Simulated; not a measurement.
# Two runs on C

System: C (R-3m, 12 atoms in the cell).
Method of run 1: DFT, PBE, dispersion d4, plane waves, PAW, no spin polarisation.

The structure derives from a Materials Project entry. Text and figures count atoms from 1; the logs count them from 0 in places.

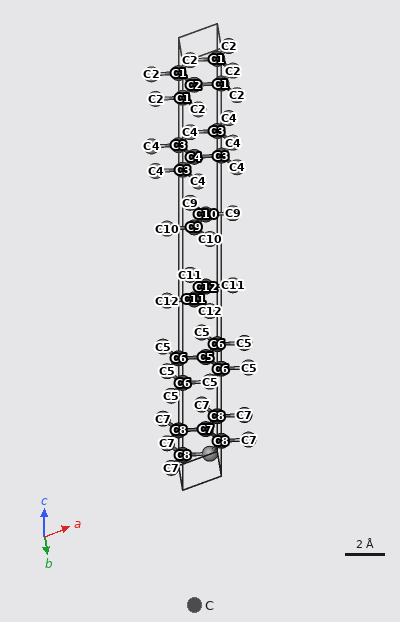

Fig. 1: The input geometry (ball-and-stick view of the cell of the calculation, seen at an oblique angle; neighbours outside the cell are drawn fainter; atoms are numbered from 1 in the order of the input).

## Input file, run 1
```yaml
crystal:
  lattice:
    - [2.4665162697, 0.0, 0.0]
    - [-1.2332581348, 2.1360657484, 0.0]
    - [0.0, 0.0, 26.2415476736]
  atoms:
    - { symbol: C, position: [0.0, 0.0, 0.9175619738] }
    - { symbol: C, position: [0.3333333333, 0.6666666667, 0.9175585647] }
    - { symbol: C, position: [0.0, 0.0, 0.749108102] }
    - { symbol: C, position: [0.3333333333, 0.6666666667, 0.7491046929] }
    - { symbol: C, position: [0.6666666667, 0.3333333333, 0.2508953071] }
    - { symbol: C, position: [0.0, 0.0, 0.250891898] }
    - { symbol: C, position: [0.6666666667, 0.3333333333, 0.0824414353] }
    - { symbol: C, position: [0.0, 0.0, 0.0824380262] }
    - { symbol: C, position: [0.3333333333, 0.6666666667, 0.5842286405] }
    - { symbol: C, position: [0.6666666667, 0.3333333333, 0.5842252313] }
    - { symbol: C, position: [0.3333333333, 0.6666666667, 0.4157747687] }
    - { symbol: C, position: [0.6666666667, 0.3333333333, 0.4157713595] }
basis:
  ecutwfc: 420
kpoints:
  mp_grid: { grid: [18, 18, 2] }
hamiltonian:
  xc: pbe
  dispersion: d4
scf:
  occupations: { method: gaussian, width: 0.01 }
output:
  forces: true
  eigenvalues: true
  stress: true
```

Launched with:
```bash
dft run input.yaml --threads 1 --pin off --max-ram 2560MiB --backend cpu --events-out ev --progress --plain --runs-dir out
```

Hardware: 1 thread of Arm Neoverse V1, 24 GiB of memory available, shared host.

## Output, shortened to warnings, some set-up lines, iterations and results (run 1)
```
Basis set: ecut = 420 eV, 2613 PW (Γ), exchange–correlation on 36×36×360 points (8 copies of the dense FFT grid, shifted against one another)
Symmetry: 36 space group operations
k-points: 74 of 648
Initial density: superposition of atomic densities (neutral atoms: chi_scale 0, normalization atom), corrected by the library's trained network
[...]
SCF iter   1: F=—  HF=-3012.892666 eV  |F-HF|=—  |Δ(HF+E_count)|=         —  Δρ=3.93e-3  dr2=2.59e-2  ethr=1.77e-3  ⟨swp⟩=11.4  Hψ=14733  notcnv=0  defer=24
SCF iter   2: F=—  HF=-3012.891122 eV  |F-HF|=—  |Δ(HF+E_count)|=   1.54e-3  Δρ=2.17e-3  dr2=8.33e-3  ethr=5.40e-5  ⟨swp⟩=2.7  Hψ=4904  notcnv=0  defer=431
SCF iter   3: F=—  HF=-3012.891545 eV  |F-HF|=—  |Δ(HF+E_count)|=   4.23e-4  Δρ=3.97e-4  dr2=2.55e-4  ethr=1.74e-5  ⟨swp⟩=2.5  Hψ=4560  notcnv=0  defer=283
SCF iter   4: F=—  HF=-3012.891651 eV  |F-HF|=—  |Δ(HF+E_count)|=   1.06e-4  Δρ=1.19e-4  dr2=1.54e-5  ethr=5.31e-7  ⟨swp⟩=2.4  Hψ=3639  notcnv=0  defer=283
SCF iter   5: F=—  HF=-3012.891668 eV  |F-HF|=—  |Δ(HF+E_count)|=   1.75e-5  Δρ=4.31e-5  dr2=1.71e-6  ethr=3.20e-8  ⟨swp⟩=2.0  Hψ=4193  notcnv=0  defer=283
SCF iter   6: F=—  HF=-3012.891668 eV  |F-HF|=—  |Δ(HF+E_count)|=   8.51e-8  Δρ=2.22e-5  dr2=5.08e-7  ethr=3.56e-9  ⟨swp⟩=2.0  Hψ=3954  notcnv=0  defer=283
SCF iter   7: F=-3012.891668 eV  HF=-3012.891668 eV  |F-HF|=3.40e-8  |Δ(HF+E_count)|=   9.65e-9  Δρ=8.65e-6  dr2=8.46e-8  ethr=2.08e-10  ⟨swp⟩=31.8  Hψ=17730  notcnv=0
SCF 1 converged in 7 iterations: F = -3012.891668 eV  dr2 = 8.46e-8
SCF converged after 7 iterations
Free energy (F): -3012.891668 eV
Harris-Foulkes:  -3012.891668 eV  (|F-HF|=3.40e-8)
Internal energy: -3012.891668 eV  (E = F + TS)
E sigma→0 (E₀):  -3012.891668 eV
Entropy (-TS):   -0.000000 eV (-0.000 meV/atom)
Fermi energy:    4.380648 eV
--- Per-component energies (eV) ---
  E_band       = -228.733155
  E_kinetic    = 1089.604757
  E_local      = -2826.629659  (includes V_loc(G=0)·N_el)
  E_nonlocal   = 327.409418
  E_hartree    = 987.437074
  E_xc         = -575.515735
  E_vxc        = -712.431415  (∫ρ·V_xc dr)
  E_paw        = -1192.061984  (= ΣΔE_a)
  E_vpaw       = -81.562475  (= ΣTr[D̂ρ^β])
  E_aug_tail   = 0.000087  (compensation charges beyond the density's cutoff)
  E_ewald      = -821.562200
  E_disp       = -1.573426  (pairwise vdW)
  E_smearing   = -0.000000  (= −TS)
  E_closure    = 0.000000  (closes the sum)
  Σ components = -3012.891668   (vs F -3012.891668, Δ=0.00e0)
--- Forces (eV/Å), atoms counted from 1 ---
  atom   1  C     -0.00000000     0.00000000     0.00150001
  atom   2  C      0.00000000    -0.00000000     0.00323084
  atom   3  C     -0.00000000     0.00000000    -0.00323084
  atom   4  C      0.00000000    -0.00000000    -0.00150001
  atom   5  C     -0.00000000     0.00000000     0.00150001
  atom   6  C      0.00000000    -0.00000000     0.00323084
  atom   7  C     -0.00000000     0.00000000    -0.00323084
  atom   8  C      0.00000000    -0.00000000    -0.00150001
  atom   9  C      0.00000000     0.00000000     0.00150001
  atom  10  C      0.00000000    -0.00000000     0.00323084
  atom  11  C     -0.00000000    -0.00000000    -0.00323084
  atom  12  C      0.00000000    -0.00000000    -0.00150001
  max |Σ_I F_I| component: 3.45e-16 eV/Å
--- Stress (GPa, compression-positive) ---
       -1.722452      -0.000000       0.000000
       -0.000000      -1.722452       0.000000
        0.000000       0.000000      -1.582730
  P = ⅓ Tr σ = -1.6759 GPa (-16.759 kbar)
```

For run 2 the input was changed thus:
```diff
-    - [0.0, 0.0, 26.2415476736]
+    - [0.0, 0.0, 25.7270075231]
-  dispersion: d4
```

Predict how the results change.

The total energies belong to different models, so their difference says nothing on which is more stable or more accurate. The pressure goes from −1.68 to 0.01 GPa. The volume per atom goes from 11.52 to 11.30 Å³. The number of SCF iterations is the same. The plane waves at Γ go from 2613 to 2551.

## Output, shortened to warnings, some set-up lines, iterations and results (run 2)
```
Basis set: ecut = 420 eV, 2551 PW (Γ), exchange–correlation on 36×36×360 points (8 copies of the dense FFT grid, shifted against one another)
Symmetry: 36 space group operations
k-points: 74 of 648
Initial density: superposition of atomic densities (neutral atoms: chi_scale 0, normalization atom), corrected by the library's trained network
[...]
SCF iter   1: F=—  HF=-3011.320506 eV  |F-HF|=—  |Δ(HF+E_count)|=         —  Δρ=3.98e-3  dr2=2.63e-2  ethr=1.77e-3  ⟨swp⟩=11.3  Hψ=14755  notcnv=0  defer=17
SCF iter   2: F=—  HF=-3011.318059 eV  |F-HF|=—  |Δ(HF+E_count)|=   2.45e-3  Δρ=2.21e-3  dr2=8.65e-3  ethr=5.48e-5  ⟨swp⟩=2.8  Hψ=4885  notcnv=0  defer=436
SCF iter   3: F=—  HF=-3011.317692 eV  |F-HF|=—  |Δ(HF+E_count)|=   3.67e-4  Δρ=4.26e-4  dr2=2.50e-4  ethr=1.80e-5  ⟨swp⟩=2.5  Hψ=4561  notcnv=0  defer=289
SCF iter   4: F=—  HF=-3011.317804 eV  |F-HF|=—  |Δ(HF+E_count)|=   1.12e-4  Δρ=1.51e-4  dr2=2.28e-5  ethr=5.22e-7  ⟨swp⟩=2.6  Hψ=4014  notcnv=0  defer=288
SCF iter   5: F=—  HF=-3011.317816 eV  |F-HF|=—  |Δ(HF+E_count)|=   1.27e-5  Δρ=3.36e-5  dr2=9.03e-7  ethr=4.75e-8  ⟨swp⟩=2.0  Hψ=4106  notcnv=0  defer=288
SCF iter   6: F=—  HF=-3011.317817 eV  |F-HF|=—  |Δ(HF+E_count)|=   4.57e-7  Δρ=2.24e-5  dr2=5.58e-7  ethr=2.08e-10  ⟨swp⟩=33.6  Hψ=19103  notcnv=0
SCF iter   7: F=-3011.317817 eV  HF=-3011.317817 eV  |F-HF|=6.01e-9  |Δ(HF+E_count)|=   7.82e-8  Δρ=2.64e-6  dr2=4.57e-9  ethr=2.08e-10  ⟨swp⟩=17.2  Hψ=12135  notcnv=0
SCF 1 converged in 7 iterations: F = -3011.317817 eV  dr2 = 4.57e-9
SCF converged after 7 iterations
Free energy (F): -3011.317817 eV
Harris-Foulkes:  -3011.317817 eV  (|F-HF|=6.01e-9)
Internal energy: -3011.317817 eV  (E = F + TS)
E sigma→0 (E₀):  -3011.317817 eV
Fermi energy:    4.552680 eV
--- Per-component energies (eV) ---
  E_band       = -220.448108
  E_kinetic    = 1089.622318
  E_local      = -2740.646652  (includes V_loc(G=0)·N_el)
  E_nonlocal   = 327.410624
  E_hartree    = 948.587924
  E_xc         = -575.526937
  E_vxc        = -712.447431  (∫ρ·V_xc dr)
  E_paw        = -1192.062166  (= ΣΔE_a)
  E_vpaw       = -81.562694  (= ΣTr[D̂ρ^β])
  E_aug_tail   = 0.000101  (compensation charges beyond the density's cutoff)
  E_ewald      = -868.703029
  E_smearing   = -0.000000  (= −TS)
  E_closure    = -0.000000  (closes the sum)
  Σ components = -3011.317817   (vs F -3011.317817, Δ=0.00e0)
--- Forces (eV/Å), atoms counted from 1 ---
  atom   1  C      0.00000000     0.00000000    -0.00068766
  atom   2  C     -0.00000000    -0.00000000     0.00073963
  atom   3  C     -0.00000000     0.00000000    -0.00073963
  atom   4  C     -0.00000000    -0.00000000     0.00068766
  atom   5  C      0.00000000     0.00000000    -0.00068766
  atom   6  C      0.00000000    -0.00000000     0.00073963
  atom   7  C      0.00000000     0.00000000    -0.00073963
  atom   8  C     -0.00000000    -0.00000000     0.00068766
  atom   9  C     -0.00000000     0.00000000    -0.00068766
  atom  10  C     -0.00000000    -0.00000000     0.00073963
  atom  11  C      0.00000000     0.00000000    -0.00073963
  atom  12  C      0.00000000    -0.00000000     0.00068766
  max |Σ_I F_I| component: 2.96e-16 eV/Å
--- Stress (GPa, compression-positive) ---
       -0.004438      -0.000000       0.000000
       -0.000000      -0.004438      -0.000000
        0.000000      -0.000000       0.047011
  P = ⅓ Tr σ = 0.0127 GPa (0.127 kbar)
```

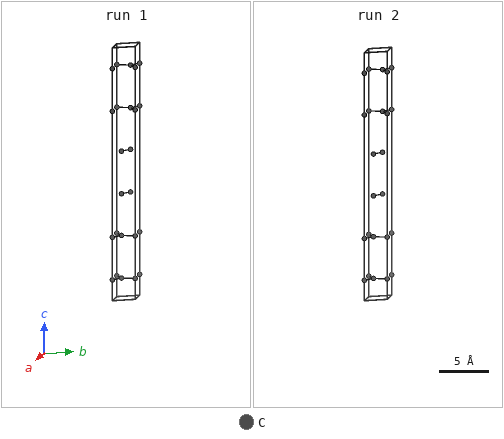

Fig. 2: The two input geometries at one scale (ball-and-stick view of the cell of the calculation, seen slightly off an axis). No atom moves by more than 0.005 Å relative to the cell. Cell: a = b stay at 2.467 Å, c 26.242 → 25.727 Å (−2.0 %). Volume −2.0 %.

## The two runs side by side

| quantity | run 1 | run 2 |
| --- | --- | --- |
| outcome | converged | converged |
| free energy per atom (eV) | −251.0743 | −250.9432 |
| gap on the mesh (eV) | 0.06 | 0.07 |
| pressure (GPa) | −1.68 | 0.01 |
| volume per atom (Å³) | 11.52 | 11.30 |
| largest force (eV/Å) | 0.003 | 0.001 |
| SCF iterations | 7 | 7 |
| irreducible k-points | 74 | 74 |
| plane waves at Γ | 2613 | 2551 |
| wall time (shared host) | 29 s | 34 s |
